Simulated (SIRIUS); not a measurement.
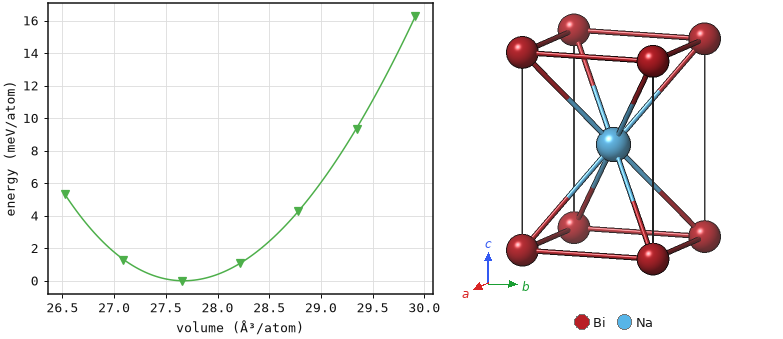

The picture above shows the energy against volume for NaBi, space group P4/mmm (No. 123). The conventional cell is drawn beside the plot.

Structure:
```yaml
crystal:
  lattice:
    - [3.40520, 0.00000, 0.00000]
    - [0.00000, 3.40520, 0.00000]
    - [0.00000, 0.00000, 4.86714]
  atoms:
    - { symbol: Bi, position: [0.00000, 0.00000, 0.00000] }
    - { symbol: Na, position: [0.50000, 0.50000, 0.50000] }
```

Calculation (SIRIUS 7.12.0): all-electron LAPW DFT, no spin polarisation; energies at scaled volumes of the given cell, shape and fractions fixed, counted from the fit's minimum, third-order Birch-Murnaghan fit. Level: PBEsol.

k mesh 8×8×6; occupations Fermi–Dirac; smearing width 0.05 eV; potentials all electron FP LAPW; program settings basis apw+lo standard, gk cutoff 3.41 1/bohr, pw cutoff 20 1/bohr.

### Give the fitted equation-of-state parameters.

A third-order Birch–Murnaghan fit gives V0 = 27.67 Å³/atom, B0 = 33.1 GPa and B′ = 4.5.

Note: spin-orbit coupling left out, heavy elements; shape and atomic fractions are frozen while scaling, which makes layered, chain and framework solids too stiff.

The computed values:

| volume (Å³/atom) | energy (meV/atom) |
| --- | --- |
| 26.53 | 5.33 |
| 27.09 | 1.26 |
| 27.65 | 0.01 |
| 28.22 | 1.12 |
| 28.78 | 4.30 |
| 29.35 | 9.34 |
| 29.91 | 16.27 |

Timing: the PBEsol equation of state behind this (2 atoms in its input) needed 12 min on one thread of Arm Neoverse V2. The host was shared with other jobs.
